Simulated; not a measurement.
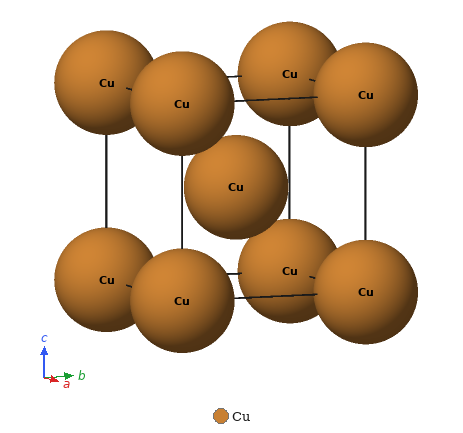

A spheres-only rendering, viewed slightly off an axis. Lines trace the edges of the conventional unit cell.

Question: What is the number of atoms per cell?

Answer: 2 (copper), counting shared atoms by their share.

Question: Which Bravais lattice does it have?

Answer: Body-centred cubic.

Question: Determine the space group.

Answer: Im-3m (No. 229), with Cu on 2a.

Question: Which textbook structure type do you recognise?

Answer: Body-centred cubic (W type).

Its origin is a structure listed in the Materials Project, with elements exchanged, so it need not be a known form of the compound. The picture shows the end point of a geometry optimisation with DFT PBEsol, scalar-relativistic, plane waves, PAW.

Run time: the PBEsol cell relaxation behind this took 8 s (wall time) on one thread of Intel Xeon Platinum 8259CL (Skylake/Cascade Lake), with a peak memory of 0.39 GiB. The host was shared, so the time is rough. The program was a development build.
